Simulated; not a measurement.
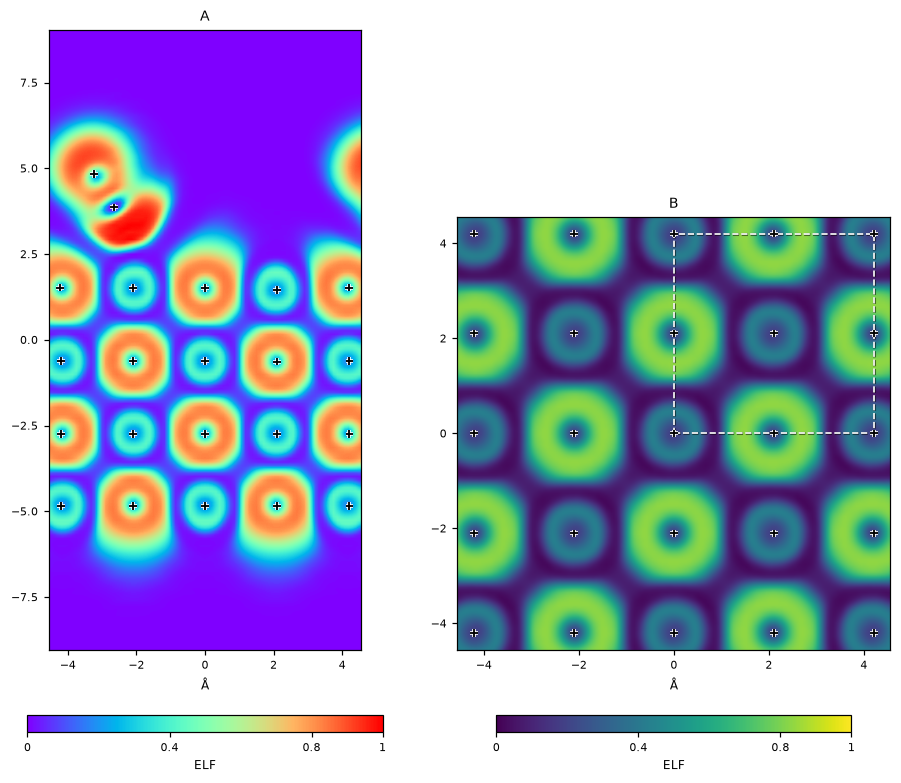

The electron localisation function of 2 systems, each on a plane through atoms (crosses mark nuclei in the plane).

The calculation used DFT PBE+D3(BJ), scalar-relativistic, plane waves, PAW.

System 1: MgO, the (010) plane of the conventional cell. Space group Fm-3m.

System 2: Mg16CO17 (slab), the (110) plane of the calculation cell, a cut from vacuum to vacuum. Relaxed with some atoms or directions held in place (force components of up to 0.5 eV/Å remain).

```xyz
34
Lattice="5.9510 0.0000 0.0000 0.0000 5.9510 0.0000 0.0000 0.0000 26.4620" Properties=species:S:1:pos:R:3 pbc="T T T"
Mg    1.4878    1.4878    8.4999
Mg    1.4878    4.4633    8.4999
Mg    4.4633    1.4878    8.4999
Mg    4.4633    4.4633    8.4999
O     2.9755    2.9755    8.4999
O     2.9755    0.0000    8.4999
O     0.0000    2.9755    8.4999
O     0.0000    0.0000    8.4999
Mg    2.9755    2.9755   10.6041
Mg    2.9755    0.0000   10.6041
Mg    0.0000    2.9755   10.6041
Mg    0.0000    0.0000   10.6041
O     4.4633    4.4633   10.6041
O     4.4633    1.4878   10.6041
O     1.4878    4.4633   10.6041
O     1.4878    1.4878   10.6041
Mg    4.4649    4.4660   12.7179
Mg    4.4659    1.4851   12.7163
Mg    1.4856    4.4655   12.7166
Mg    1.4850    1.4861   12.7179
O     5.9504    0.0007   12.7195
O     5.9497    2.9751   12.7105
O     2.9759    0.0013   12.7105
O     2.9762    2.9749   12.7076
Mg    0.0083    5.9427   14.8563
Mg    0.0018    2.9800   14.7960
Mg    2.9710    5.9492   14.7960
Mg    2.9712    2.9798   14.8010
O     1.4934    1.4957   14.8550
O     1.4922    4.4589   14.8523
O     4.4545    1.4966   14.8658
O     4.4554    4.4577   14.8550
C     5.5611    0.3900   17.2019
O     5.1529    0.7982   18.1821
```

> Match each panel to its system.

Panel A is system 2, Mg16CO17: the plane holds Mg, O and C. C–O (1.14 Å): the ELF peaks at about 0.85 between the atoms (inside overlapping PAW spheres, so only a guide); a multiple bond. Panel B is system 1, MgO: the plane holds Mg and O. Mg–O (2.10 Å): the ELF peaks at about 0.85 in the valence shell of O, 0.6 Å from its nucleus, and is about 0.35 at the midpoint (a closed-shell, largely ionic contact).

Wall time of the runs: PBE+D3(BJ) cell relaxation (2 atoms), 1.7 s on 4 threads of AMD EPYC 7R43 (Zen 3); PBE+D3(BJ) relaxation (34 atoms), 11 min on 4 threads of Intel Xeon at 2.5 GHz (Skylake/Cascade Lake). Launch command: `dft run input.yaml --threads 4 --pin off --max-ram 10240MiB --backend cpu --events-out ev --progress --plain --runs-dir out`. Each time covers all that its run computed. The hosts were shared with other jobs. The program was a development build.
